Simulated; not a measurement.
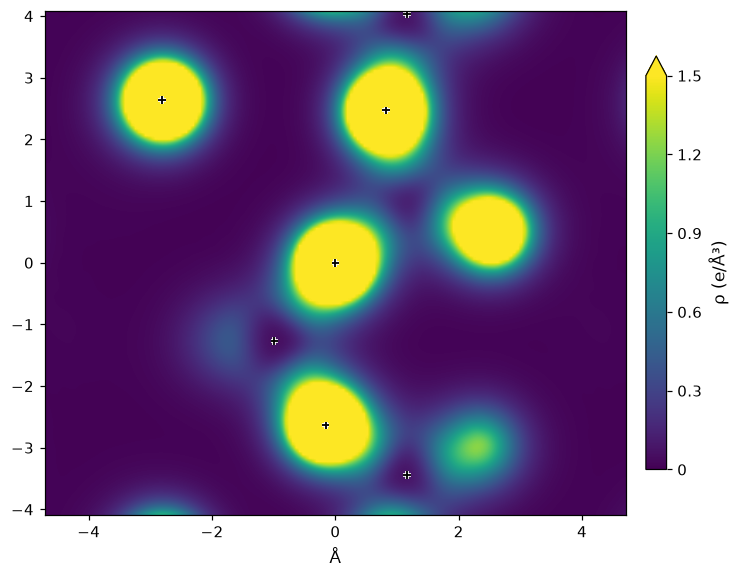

The valence charge density (pseudo) on a plane through atoms (crosses mark nuclei in the plane).

Computed with DFT LDA, scalar-relativistic, plane waves, PAW.

Candidates:
A. Al2O3, a = 4.77 Å, b = 4.77 Å, c = 13.29 Å, α = 90.00°, β = 90.00°, γ = 120.00°. Space group R-3; a cell that goes back to a database of computed crystals (as listed there, or changed since), not necessarily the ambient phase.
B. BAs, a = 4.73 Å, b = 4.73 Å, c = 4.73 Å, α = 90.00°, β = 90.00°, γ = 90.00°. Space group F-43m; a generated structure, not necessarily the stable one; changed on purpose from its base cell (volume × 1.000 of the coarse rest volume).
C. SiO2, a = 8.73 Å, b = 5.04 Å, c = 5.52 Å, α = 90.00°, β = 90.00°, γ = 90.00°. Space group P1; a cell that goes back to a database of computed crystals (as listed there, or changed since), not necessarily the ambient phase.

**Which system is this?**

Candidate C: SiO2 on the (011) plane of the standardised cell, which holds Si and O. Si–O (1.60 Å): ρ at the midpoint is about 1.3 e/Å³.

Wall times: LDA single point (2 runs, 2 to 9 atoms), 0.71 to 13 s each on 2 to 4 threads of virtual AMD Turin (Zen 5); LDA cell relaxation (10 atoms), 58 s on 2 threads of Intel Xeon Platinum 8259CL (Skylake/Cascade Lake). The times give a sense of scale, and aren't a controlled comparison. The hosts were shared, and the program was a development build.
